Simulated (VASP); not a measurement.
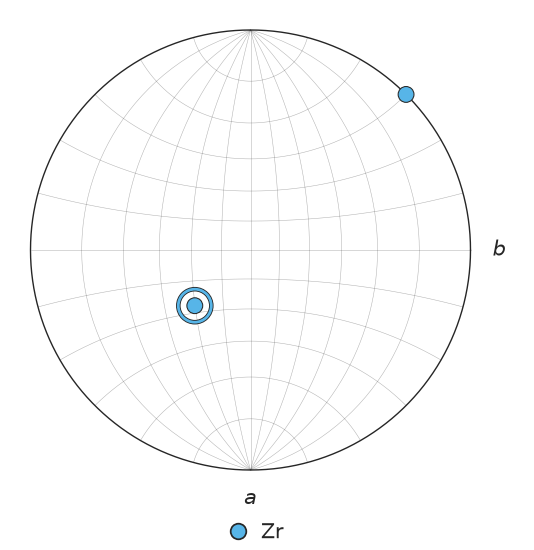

For ZrO2, a cell listed in the Materials Project, as set up for an electronic-structure calculation: directions from one oxygen atom at (0.306, 0.694, 0) to its bonded neighbours, in stereographic projection down c (filled: above the plane of the page or in it, open: below). Geometry calculated from the standardised cell; symmetry tolerance 0.002 Å.

Neighbours are counted up to 2.69 Å for Zr.

```yaml
crystal:
  lattice:
    - [4.86771, 0.00000, 0.00000]
    - [0.00000, 4.86771, 0.00000]
    - [0.00000, 0.00000, 3.25880]
  atoms:
    - { symbol: Zr, position: [0.50000, 0.50000, 0.50000] }
    - { symbol: Zr, position: [0.00000, 0.00000, 0.00000] }
    - { symbol: O, position: [0.30560, 0.69440, 0.00000] }
    - { symbol: O, position: [0.80560, 0.80560, 0.50000] }
    - { symbol: O, position: [0.19440, 0.19440, 0.50000] }
    - { symbol: O, position: [0.69440, 0.30560, 0.00000] }
```

> How many neighbours are there, and at what angles?

3: 1 Zr at 2.10 Å, 2 Zr at 2.11 Å. Angles between bonds: 101° (1×), 129° (2×).

> What is the site's symmetry in the crystal?

Point group mm2 (C2v), order 4: one twofold axis, two mirror planes. In P4_2/mnm, No. 136 this is Wyckoff position 4g.

The PBE single point behind this (6 atoms in its input) took 70 s (wall time) on one MPI rank of AMD EPYC 9R14 (Zen 4). Launch command: `mpirun -np 1 vasp_std > vasp.out`. The host was shared with other jobs, which can slow a run.
